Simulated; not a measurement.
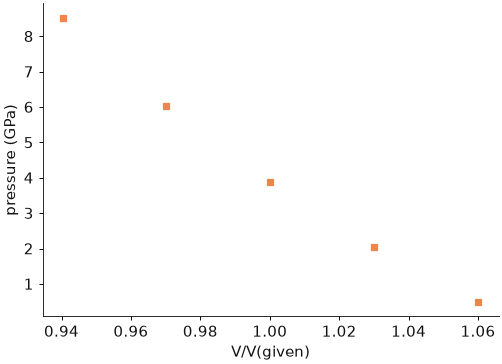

The figure shows the pressure against V/V(given).

Calculation: periodic Kohn-Sham DFT of a crystal at fixed atoms, scaled to the stated factor times the given cell; pressure positive in compression. Level: PBE.

For which of these solids was it computed?
A. TaRu, P4/mmm (No. 123), 15.8 Å³/atom
B. InAs, F-43m (No. 216), 27.7 Å³/atom
C. Cu, Fm-3m (No. 225), 12.0 Å³/atom

Answer. B, InAs: pressure from 0.481 GPa to 8.525 GPa. The others give: Cu, pressure from −5.0 GPa to 6.4 GPa; TaRu, pressure from −10.4 GPa to 21.9 GPa.

For InAs, limits of the calculation: small gap, it may come from the mesh; the volumes run don't bracket the minimum of the energy, so any equilibrium value is extrapolated.

For TaRu, limits of the calculation: field gradient without spin-orbit coupling on heavy atoms; no gap: field gradients move with the k mesh; no spin-orbit coupling on heavy atoms; the atomic fractions, and in a volume scan the shape, are frozen while scaling, which makes layered, chain and framework solids too stiff.

Time and hardware: 15 timed runs behind this took 2.8 to 28 s of wall time each (median 7 s), on one thread of AMD EPYC 7R43 (Zen 3) or Arm Neoverse V1. The hosts were shared, so the times are rough. The program was a development build.
